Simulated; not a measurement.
# TaSi2: what the fields show

Input file:

```
crystal:
  lattice:
    - [4.76862665, 0.0, 0.0]
    - [-2.38431333, 4.12975182, 0.0]
    - [0.0, 0.0, 6.52140995]
  atoms:
    - { symbol: Ta, position: [0.0, 0.5, 0.16666667] }
    - { symbol: Ta, position: [0.5, 0.5, 0.83333333] }
    - { symbol: Ta, position: [0.5, 0.0, 0.5] }
    - { symbol: Si, position: [0.84138365, 0.6827673, 0.5] }
    - { symbol: Si, position: [0.15861635, 0.84138365, 0.83333333] }
    - { symbol: Si, position: [0.6827673, 0.84138365, 0.16666667] }
    - { symbol: Si, position: [0.15861635, 0.3172327, 0.5] }
    - { symbol: Si, position: [0.84138365, 0.15861635, 0.83333333] }
    - { symbol: Si, position: [0.3172327, 0.15861635, 0.16666667] }
basis:
  ecutwfc: 420
kpoints:
  mp_grid: { grid: [12, 12, 6] }
hamiltonian:
  xc: lda
scf:
  occupations: { method: gaussian, width: 0.1 }
output:
  forces: true
  stress: true
  eigenvalues: true
  write_density: true
  write_potential: true
  elf: true
  volumetric_format: npy
relax:
  adjacent_minimum: "off"
  f_tol: 0.005
  max_steps: 80
  cell: { stress_tol: 0.05 }
```

Command:

```sh
dft run input.yaml --threads 8 --pin off --max-ram 28672MiB --backend cpu --events-out ev --progress --plain --runs-dir out
```

Below, planes, directions and counts refer to the conventional cell (a = 4.73 Å, b = 4.73 Å, c = 6.52 Å, α = 90.00°, β = 90.00°, γ = 120.00°).

The fields are those of the run's last geometry, not of the input's.

Space group P6₂22; a cell that goes back to a database of computed crystals (as listed there, or changed since), not necessarily the ambient phase; computed without spin polarisation.

Method: DFT LDA, scalar-relativistic, plane waves, PAW.

Core electrons are frozen (PAW), and the valence fields are smoothed inside the atomic spheres.

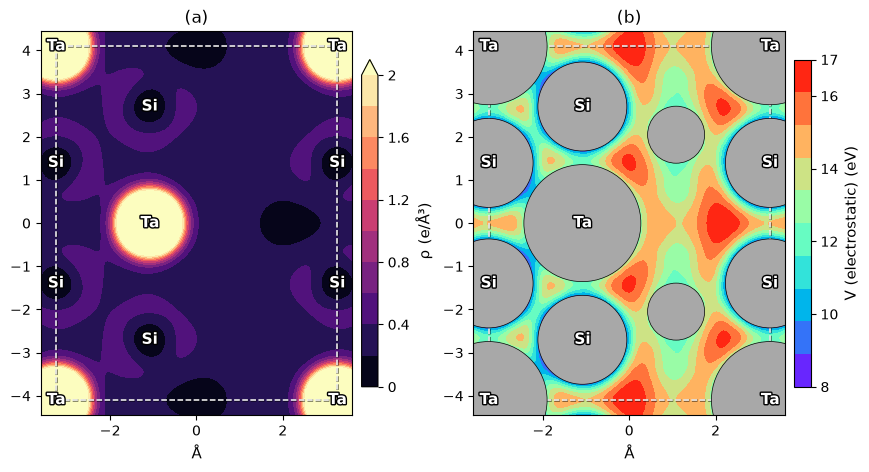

Figure 1. (a) valence charge density (pseudo); (b) electrostatic potential energy of an electron on the (110) plane of the conventional cell. Grey discs cover the atomic cores in the potential map.

Question: What does the map show?

Answer: Atoms in the plane: Ta and Si.
Si–Si (2.53 Å): the density is about 0.39 e/Å³ at the midpoint.
Ta–Si (2.58 Å): ρ at the midpoint is about 0.41 e/Å³.
Ta–Si (2.70 Å): ρ at the midpoint is about 0.35 e/Å³.
Between the atoms the lowest density in this plane is 0.13 e/Å³.
Outside the cores the potential energy rises away from the atoms and is highest about 1.8 Å from the nearest atoms; its zero is arbitrary.

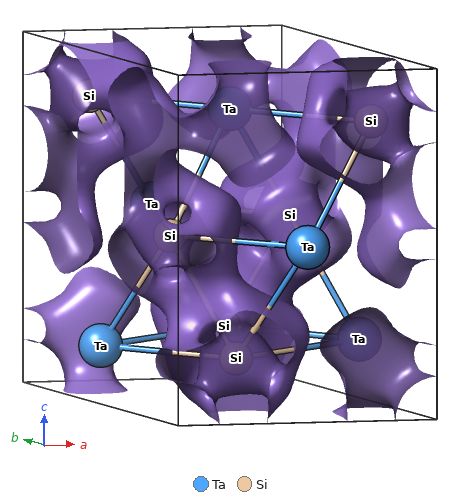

Figure 2. Isosurface of the electron localisation function at 0.55 (purple), seen at an oblique angle. Only the valence region is drawn (cores and ρ < 0.01 e/Å³ removed). Sticks mark near contacts.

Question: What do the ELF domains correspond to?

Answer: At this value the surface marks out channels that run through the cell in one direction, counted in one cell of 9 atoms. Regions shared between cells count once. Profiles from the grid: Si–Si (2.53 Å): the ELF peaks at about 0.75 between the atoms. Ta–Si (2.58 Å): the ELF peaks at about 0.75 in the valence shell of Si, 0.9 Å from its nucleus, and is about 0.40 at the midpoint.

Question: Metal or insulator at this level of theory?

Answer: It is metallic or semimetallic at this level of theory: no gap opens.

Time and hardware: the LDA cell relaxation behind this (9 atoms in its input) took 8.5 s of wall time on 8 threads of AMD EPYC 9R45 (Zen 5), with a peak memory of 0.81 GiB. The host was shared, and the program was a development build.
